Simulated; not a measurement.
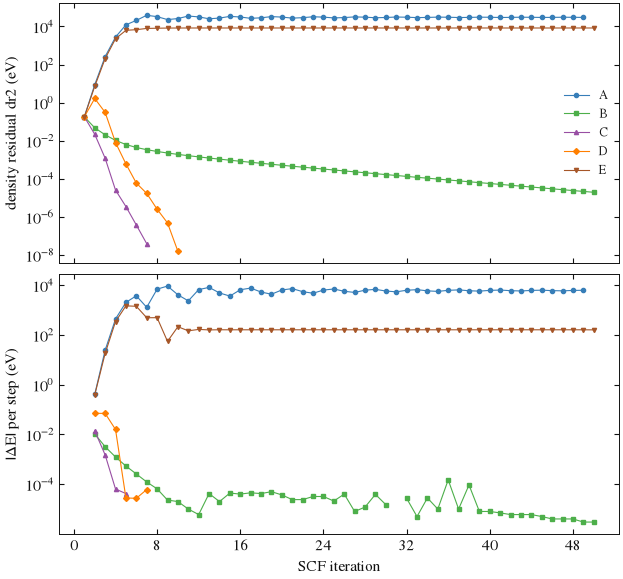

Several SCF runs on one cell, each with SCF settings of its own.
System: Ni₃S₄ (Fd-3m, 14 atoms in the cell).
Method: DFT, PBE, PAW, plane waves, scalar-relativistic; cutoff 420 eV, 3×3×3 k-mesh, Gaussian smearing of 0.02 eV, no spin polarisation.
All start from atomic densities corrected by a trained network.

A: linear mixing, beta 0.5, no preconditioner
B: linear mixing, beta 0.05, no preconditioner
C: default SCF settings
D: MSR1 mixing, preconditioner resta
E: linear mixing, beta 1.0, Kerker

**How did each run end?**

Run C converged in 7 iterations. Run D converged in 10 iterations. Run A was cut off by the time limit at iteration 49 (the residual grew by about 5 orders of magnitude and ended in a two-step oscillation). Run B stopped unconverged after 50 (slow but unfinished convergence). Run E stopped unconverged after 50 (the residual grew by about 5 orders of magnitude and ended in a two-step oscillation).

**Which setting needs the fewest iterations here?**

Run C (default SCF settings), with 7 against 10 for the next.

The converged runs agree in energy within 1 meV per atom.

Cost: 5 timed runs behind this (inputs of 14 atoms; 3 unconverged or failed) lasted 3.4 s to 2.6 min of wall time each (median 9.1 s), on 2 threads of Arm Neoverse V1. Launch command: `dft run input.yaml --threads 2 --pin off --max-ram 5120MiB --backend cpu --events-out ev --progress --plain --runs-dir out`. The hosts were shared with other jobs. The program was a development build.
